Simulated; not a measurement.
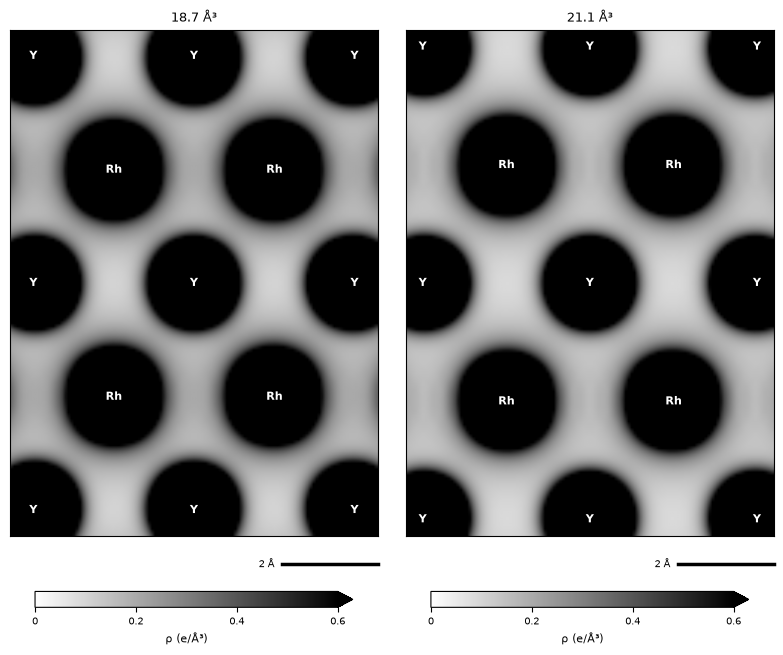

YRh. The valence electron density of cells scaled evenly to different volumes (given per atom above each panel), on the (101) plane of each (indices in the axes of the cell below), at one length scale and on one colour scale.

Computed without spin polarisation.

Theory: DFT r2SCAN, scalar-relativistic, plane waves, PAW.

In a PAW calculation such maps are meaningful between the atoms, not at the nuclei.

The largest cell:

```xyz
2
Lattice="3.4836 0.0000 0.0000 0.0000 3.4836 0.0000 0.0000 0.0000 3.4836" Properties=species:S:1:pos:R:3 pbc="T T T"
Y     1.7418    1.7418    1.7418
Rh    0.0000    0.0000    0.0000
```

| volume (Å³/atom) | Y–Rh contact in the plane (Å) | ρ at its midpoint (e/Å³) | pressure (GPa) | 
| --- | --- | --- | --- |
| 18.74 | 2.898 | 0.235 | 8.2 | 
| 19.94 | 2.959 | ? | ? | 
| 21.14 | 3.017 | 0.195 | −6.0 | 

> Estimate the missing row, and compare with the calculation.

Over the known rows ln ρ falls by 1.57 per Å of Y–Rh distance (the line through the two), which gives 0.214 e/Å³ at 2.959 Å; the calculation gives 0.213 e/Å³. For the pressure, a straight line in volume between the neighbouring rows gives 1.1 GPa; the calculation gives 0.0, lower because pressure rises ever faster on compression.

Wall times with 2 atoms in the input: r2SCAN single point (2 runs), 11 to 12 s each; r2SCAN cell relaxation, 42 s. They ran on one thread (processor not recorded). Launch command: `dft run input.yaml --threads 1 --pin off --max-ram 2560MiB --backend cpu --events-out ev --progress --plain --runs-dir out`. The times give a sense of scale, and aren't a controlled comparison. The program was a development build.
